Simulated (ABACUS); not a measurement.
## A series of single points on WO3

System: WO3 (Pm-3m, 4 atoms in the cell).
Method: Kohn-Sham DFT of a periodic cell, PBE, PseudoDojo NC SR 0.4.1 PBE standard, no spin polarisation (ABACUS 3.10.1).

The 7 runs differ only in the geometry, by an even scaling of the cell at fixed fractional positions. The structure derives from a Materials Project entry.

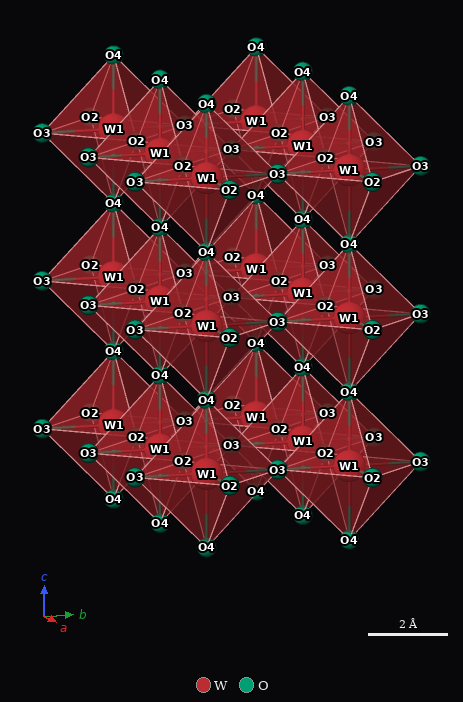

Figure 1. The structure of run 4 (polyhedral view of the cell of the calculation, repeated 2 × 1 × 2, seen slightly off an axis; polyhedra are completed across the faces of the cell; atoms are numbered from 1 in the order of the input).

### Input file of run 4
```
INPUT_PARAMETERS
suffix              WO3
calculation         scf
basis_type          pw
pseudo_dir          ./
symmetry            1
dft_functional      pbe
ecutwfc             84
pseudo_rcut         10
nspin               1
nbands              20
ks_solver           dav
smearing_method     fd
smearing_sigma      0.00367493
scf_thr             1e-08
scf_nmax            100
mixing_type         broyden
mixing_beta         0.7
cal_force           1
cal_stress          1
kpar                4
```

### File STRU of run 4
```
ATOMIC_SPECIES
W 183.8400 W.upf
O 15.9990 O.upf

LATTICE_CONSTANT
1.8897261246

LATTICE_VECTORS
3.8062047500 0.0000000000 0.0000000000
0.0000000000 3.8062047500 0.0000000000
0.0000000000 0.0000000000 3.8062047500

ATOMIC_POSITIONS
Direct

W
0.0
1
0.0000000000 0.0000000000 0.0000000000 1 1 1

O
0.0
3
0.5000000000 0.0000000000 0.0000000000 1 1 1
0.0000000000 0.5000000000 0.0000000000 1 1 1
0.0000000000 0.0000000000 0.5000000000 1 1 1
```

### File KPT of run 4
```
K_POINTS
0
Gamma
7 7 7 0 0 0
```

Command:
```bash
OMP_NUM_THREADS=1 mpirun -np 4 abacus > log
```

Run 2 differs from it as follows:
```diff
-3.8062047500 0.0000000000 0.0000000000
-0.0000000000 3.8062047500 0.0000000000
-0.0000000000 0.0000000000 3.8062047500
+3.7547632447 0.0000000000 0.0000000000
+0.0000000000 3.7547632447 0.0000000000
+0.0000000000 0.0000000000 3.7547632447
```

### Results, with one run withheld

```tsv
run	volume per atom (Å³)	free energy per atom, from the lowest run given (meV)	pressure (GPa)	gap on the mesh (eV)
1	12.958	59.84	20.49	0.83
2	13.234	?	?	?
3	13.510	10.90	8.21	0.76
4	13.785	1.20	3.00	0.73
5	14.061	0.00	−1.68	0.70
6	14.337	6.43	−5.87	0.67
7	14.612	19.69	−9.62	0.64
```

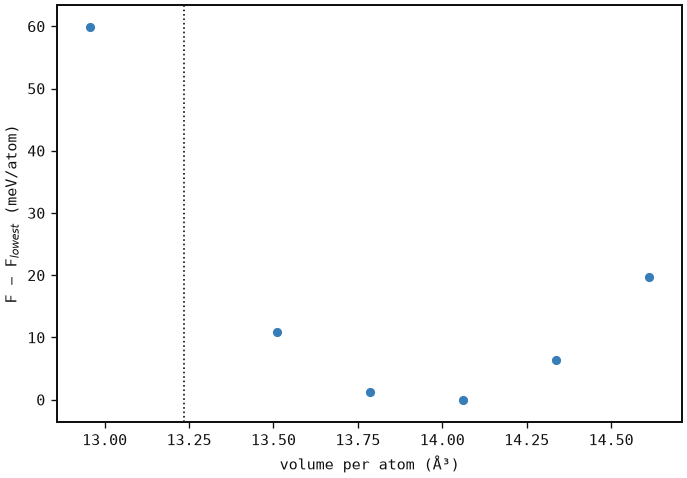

Figure 2. Free energy per atom of the runs given; the dotted line marks run 2.

What should run 2 give?

A cubic polynomial in V^(−2/3) (the Birch–Murnaghan form), fitted to the 6 runs given, misses them by at most 0.01 meV per atom. With x = V^(−2/3) − 0.17332 Å⁻², it reads F = 0.086845 + 1338.3 x + 7.7138e+05 x² + 9.2294e+05 x³ (meV per atom). At run 2 it gives 30.08 meV per atom, and the run itself gives 30.08. The slope of the fit gives a pressure −dF/dV of 14.10 GPa there, and the run prints 14.01 GPa. The two needn't agree exactly: the fit is approximate, and the printed stress is taken on a finite basis. The fit has its minimum at 13.964 Å³ per atom, where V d²F/dV² gives 233 GPa: the bulk modulus at this level, since symmetry fixes the shape and the positions. The gap on the mesh goes, without turning, from 0.83 eV in run 1 to 0.64 eV in run 7; run 2 has 0.80 eV. These are gaps of this functional on this mesh, which can miss the band edges; they aren't the measured gap.

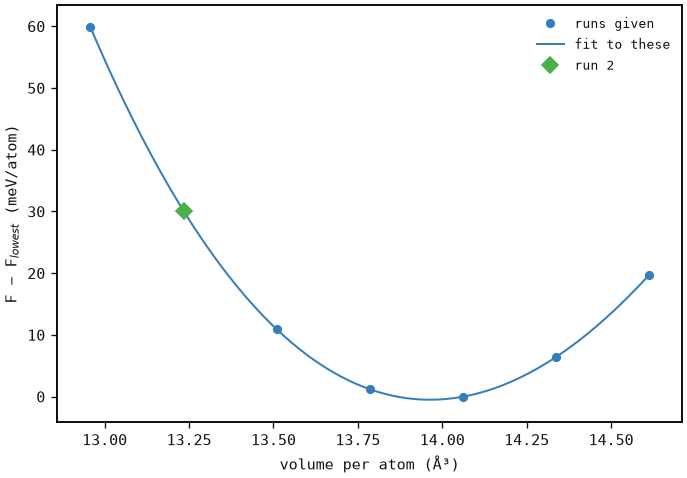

Figure 3. The fit and the withheld run.

### Some lines of the output (run 2)
```
[...]
 E_Fermi        0.5078675866         6.9098930074
 E_Fermi        0.5092238994         6.9283465899
 E_Fermi        0.5105560686         6.9464716808
 E_Fermi        0.5105525849         6.9464242838
 E_Fermi        0.5107091238         6.9485541049
 E_Fermi        0.5106126901         6.9472420566
 E_Fermi        0.5105652973         6.9465972438
 E_Fermi        0.5105762267         6.9467459467
 E_KS(sigma->0) -251.0746090516      -3416.0453062242
 E_Fermi        0.5105785091         6.9467769996
 final etot is -3416.0453304 eV
 EFERMI = 6.9467769996 eV
 TOTAL-PRESSURE: 140.111841 KBAR
 !FINAL_ETOT_IS -3416.0453304171187483 eV
```

Notes: Spin–orbit coupling is left out, which matters for W.

Run times: 7 timed runs behind this (PBE equation of state; inputs of 4 atoms) took 4.3 to 5 s of wall time each (median 4.7 s), on 4 MPI ranks of AMD EPYC 9R45 (Zen 5). The hosts were shared, so the times are rough.
